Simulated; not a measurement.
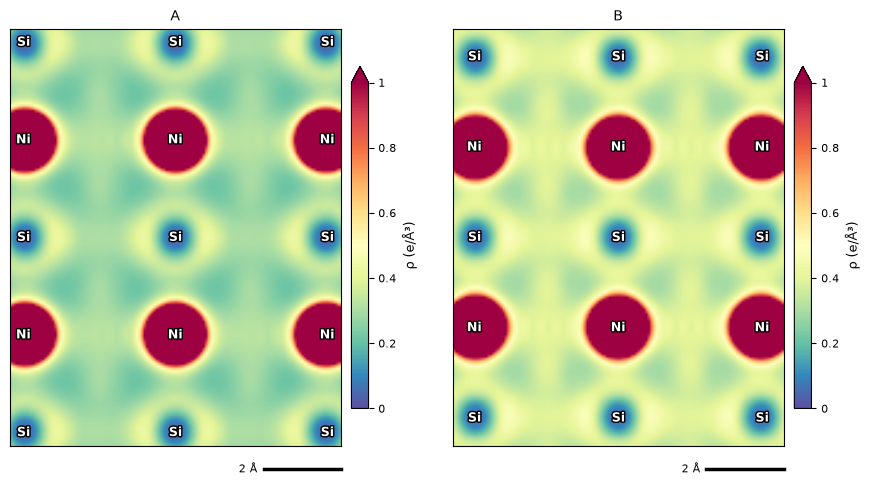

SiNi₂. The valence electron density of two cells that differ in size and shape, on the (010) plane of each (indices in the axes of the calculation cell), at one length scale and on one colour scale; one has 9.4 and the other 11.3 Å³ an atom.

Space group P6₃/mmc; computed without spin polarisation.

Method: DFT r2SCAN, scalar-relativistic, plane waves, PAW.

The density is the valence pseudo-density of a PAW calculation; it isn't the true density close to the nuclei.

The larger cell:

```
CELL_PARAMETERS angstrom
3.93324 0.00000 0.00000
-1.96662 3.40629 0.00000
0.00000 0.00000 5.05464
ATOMIC_POSITIONS crystal
Si 0.33333 0.66667 0.75000
Si 0.66667 0.33333 0.25000
Ni 0.00000 0.00000 0.00000
Ni 0.00000 0.00000 0.50000
Ni 0.33333 0.66667 0.25000
Ni 0.66667 0.33333 0.75000
```

The smaller cell: a = 3.725 Å, b = 3.725 Å, c = 4.679 Å, α = 90.00°, β = 90.00°, γ = 120.00°.

Which is the denser cell? Describe the effect of the change.

Panel B is the smaller cell, by 17 % in volume. From the larger cell to the smaller, one Si–Ni contact goes from 2.53 to 2.34 Å, and the density at its midpoint from 0.32 to 0.42 e/Å³; the pressure goes from −11 to 39 GPa.

Of two timed runs behind this (r2SCAN fixed-volume relaxation; inputs of 6 atoms), the shorter took 73 s of wall time and the longer 4.2 min, on 1 to 2 threads of Arm Neoverse V2 or Intel Xeon at 2.5 GHz (Skylake/Cascade Lake). The hosts were shared, so the times are rough. The program was a development build.
